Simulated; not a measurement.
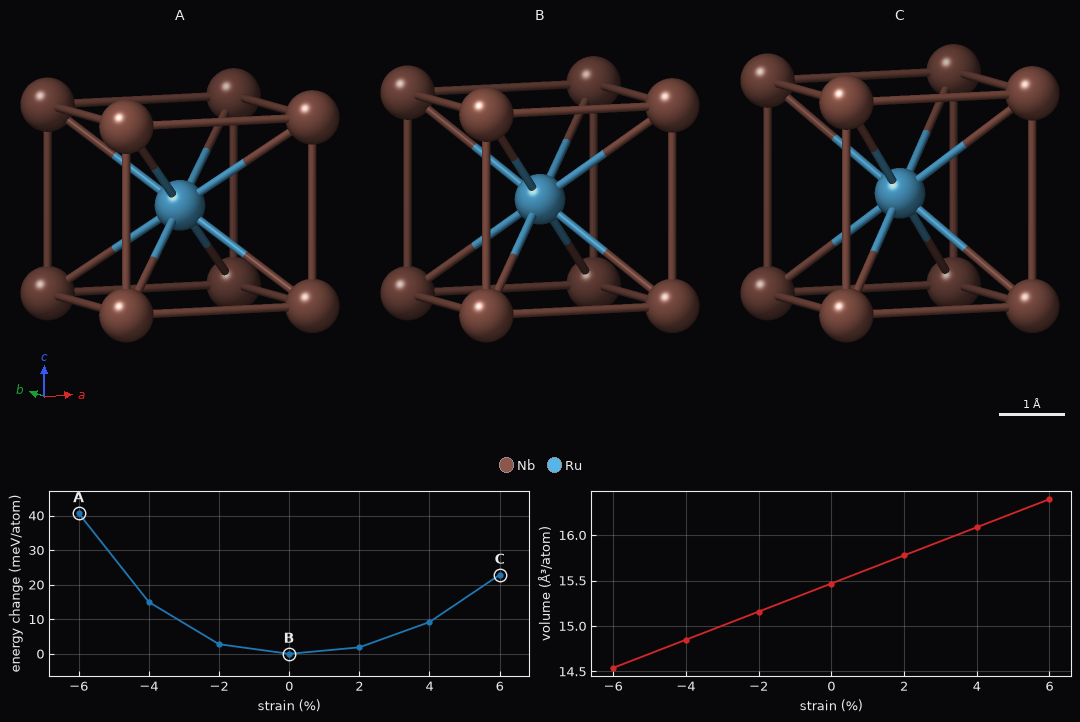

Members of a series of calculations on a crystal of NbRu (set up in Pm-3m), marked on the first curve. A ball-and-stick model of the cell of the calculation, seen slightly off an axis.

Theory: DFT PBEsol, scalar-relativistic, plane waves, PAW. Set-up: plane-wave cutoff 420 eV; k-point mesh 16 × 16 × 16; occupations gaussian; smearing width 0.1 eV; no spin polarisation.

Describe the series.

Answer. Strain along c alone, the other axes held, atoms relaxed. A (strain −6.0 %): energy change 40.7 meV/atom, volume 14.54 Å³ per atom. B (strain 0.0 %): energy change 0.0 meV/atom, volume 15.47 Å³ per atom. C (strain 6.0 %): energy change 22.9 meV/atom, volume 16.40 Å³ per atom. The rest compares A with C. The drawn cell changes as follows: a = b unchanged at 3.139 Å, c 2.951 → 3.328 Å (+12.8 %); the volume changes by +12.8 %. Some distances before and after: Nb–Nb 2.951 → 3.328 Å, Ru–Ru 2.951 → 3.328 Å, Nb–Ru 2.665 → 2.774 Å.

Cost: 7 of the runs behind this (PBEsol single point; inputs of 2 atoms) took 5.3 to 15 s of wall time each (median 11 s), on one thread of Intel Xeon Platinum 8259CL (Skylake/Cascade Lake). The hosts were shared, and the program was a development build.
